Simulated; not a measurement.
## Electronic structure of Ca3GdMo4O16 (cell with a defect) in real space

```
Gd Ca Mo O
1.0
     2.60267    2.60267    5.65246
     2.60267    2.60267   -5.65246
    -5.20534    5.20534    0.00000
Gd Ca Mo O
1 3 4 16
Direct
  0.50129 0.50171 0.99992
  0.00123 0.00150 0.50007
  0.50172 0.00162 0.74783
  0.00118 0.50123 0.25206
  0.00130 0.00167 0.00005
  0.50209 0.50061 0.49995
  0.49962 0.00126 0.24829
  0.00173 0.50311 0.75161
  0.46613 0.62838 0.70633
  0.95936 0.12968 0.20003
  0.61707 0.28731 0.20224
  0.11622 0.78732 0.71046
  0.71571 0.38616 0.79783
  0.21543 0.88651 0.28958
  0.37448 0.53658 0.29347
  0.87315 0.04357 0.80017
  0.13481 0.46496 0.95158
  0.62573 0.95655 0.44711
  0.28988 0.12800 0.95469
  0.78697 0.61724 0.45737
  0.53757 0.86816 0.04827
  0.04638 0.37688 0.55278
  0.87489 0.71312 0.04558
  0.38543 0.21573 0.54264
```

Spin-polarised.

The calculation used DFT PBEsol, scalar-relativistic, plane waves, PAW.

In a PAW calculation such maps are meaningful between the atoms, not at the nuclei.

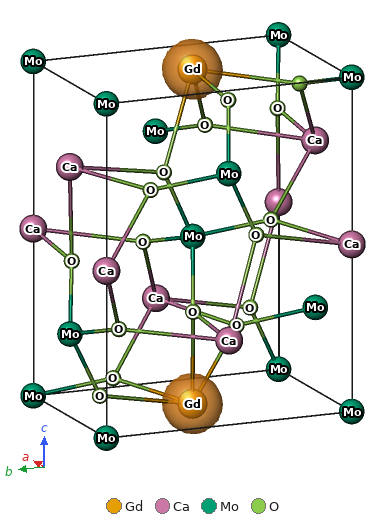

Figure 1. Isosurface of the spin density (up minus down) at +1.5 e/Å³ (orange), seen at an oblique angle. Sticks mark near contacts.

> Describe the spin distribution.

The largest spin moments sit on Gd: +6.8 μB in one cell of 24 atoms, with smaller moments on Mo (±0.13 μB): a single local moment. The cell of the calculation (24 atoms) carries 7.0 μB of net spin moment.

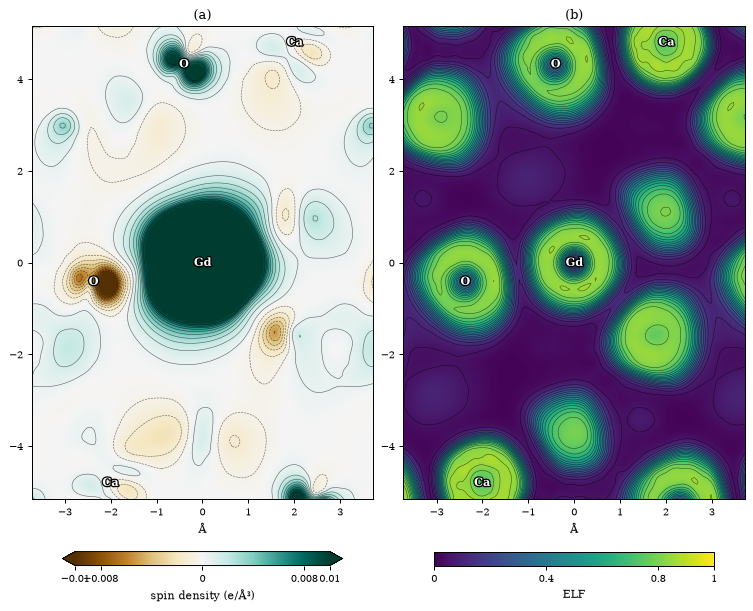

Figure 2. (a) spin density; (b) ELF on the (011̄) plane of the calculation cell.

> Interpret the plot.

Atoms in the plane: Gd, Ca and O.
Atoms just off the plane (O, 0.4 Å away) can leave unmarked features too.
Gd–O (2.41 Å): the ELF peaks at about 0.85 in the valence shell of O, 0.6 Å from its nucleus, and drops to about 0.10 between the two atoms: no shared electron pair shows on this line.
Ca–O (2.46 Å): the ELF peaks at about 0.85 in the valence shell of O, 0.7 Å from its nucleus, and drops to about 0.05 between the two atoms; no localised pair shows between them.
The features right at Gd and Ca lie inside the PAW spheres, where the map follows smoothed inner orbitals and isn't to be read closely.

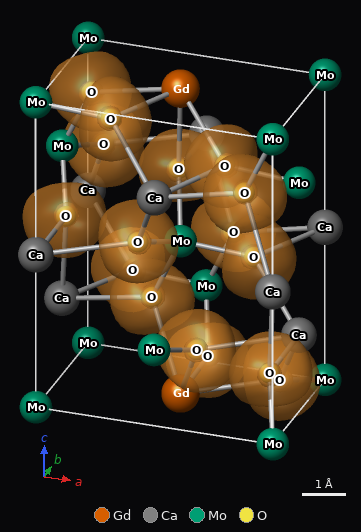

Figure 3. Isosurface of the electron localisation function at 0.6 (orange), seen at an oblique angle. Core shells and regions of very low density are left out. Sticks mark near contacts.

> What do the ELF domains correspond to?

At this value the surface marks out 16 regions wrapped around O (the valence shell of each), counted in one cell of 24 atoms. Regions shared between cells count once.


Mo–O (1.78 Å): the ELF peaks at about 0.75 in the valence shell of O, 0.5 Å from its nucleus, and drops to about 0.35 between the two atoms. Gd–O (2.36 Å): the ELF peaks at about 0.85 in the valence shell of O, 0.6 Å from its nucleus, and drops to about 0.15 between the two atoms (no shared electron pair shows on this line).

> Does the calculation make it a metal, or give it a gap?

It is metallic or semimetallic at this level of theory: no gap opens.

The PBEsol relaxation behind this (24 atoms in its input) took 50 s of wall time on 8 threads of Intel Xeon Platinum 8259CL (Skylake/Cascade Lake), with a peak memory of 1.7 GiB. Command: `dft run input.yaml --threads 8 --pin off --max-ram 14336MiB --backend cpu --events-out ev --progress --plain --runs-dir out`. The host was shared, so the time is rough. The program was a development build.
